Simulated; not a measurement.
System: BN.

Input file:

```
crystal:
  lattice:
    - [2.5539396017, 0.0, 0.0]
    - [-1.2769698009, 2.2117765748, 0.0]
    - [0.0, 0.0, 4.226855]
  atoms:
    - { symbol: B, position: [0.66666667, 0.33333333, 0.999724] }
    - { symbol: B, position: [0.33333333, 0.66666667, 0.499724] }
    - { symbol: "N", position: [0.66666667, 0.33333333, 0.625276] }
    - { symbol: "N", position: [0.33333333, 0.66666667, 0.125276] }
basis:
  ecutwfc: 420
kpoints:
  mp_grid: { grid: [12, 12, 6] }
hamiltonian:
  xc: pbe
scf:
  occupations: { method: gaussian, width: 0.02 }
output:
  forces: true
  stress: true
  eigenvalues: true
  write_density: true
  write_potential: true
  elf: true
  volumetric_format: npy
relax:
  adjacent_minimum: "off"
  f_tol: 0.005
  max_steps: 80
  cell: { stress_tol: 0.05 }
```

Command:

```sh
dft run input.yaml --threads 4 --pin off --max-ram 11264MiB --backend cpu --events-out ev --progress --plain --runs-dir out
```

Below, planes, directions and counts refer to the conventional cell (a = 2.55 Å, b = 2.55 Å, c = 4.22 Å, α = 90.00°, β = 90.00°, γ = 120.00°).

Space group P6₃mc; a cell that goes back to a database of computed crystals (as listed there, or changed since), not necessarily the ambient phase.

Computed with DFT PBE, scalar-relativistic, plane waves, PAW.

Question: What will maps of the valence pseudo-density and electron localisation function show?

Answer: B–N (1.58 Å): the density is about 1.4 e/Å³ at the midpoint; the ELF peaks at about 0.95 between the atoms, as expected for a polar covalent bond.

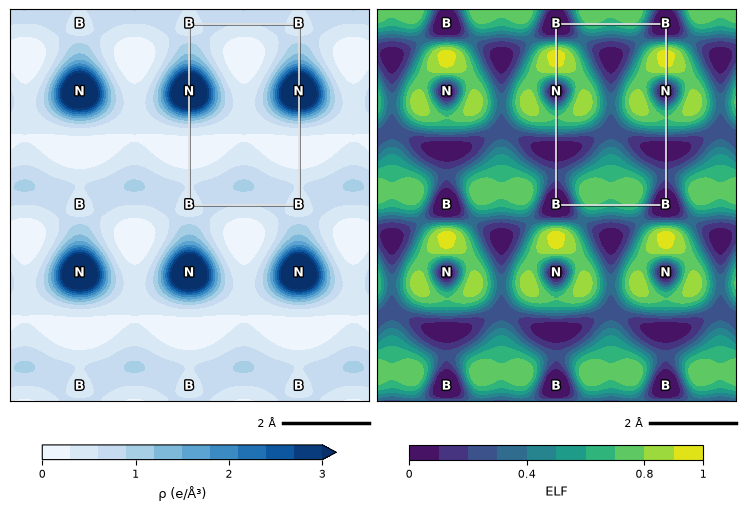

Computed valence pseudo-density and electron localisation function on the (010) plane of the conventional cell, in this order. Atoms just off the plane (B, 0.7 Å away and N, 0.7 Å away) can leave unmarked features too.

In a PAW calculation such maps are meaningful between the atoms, not at the nuclei.
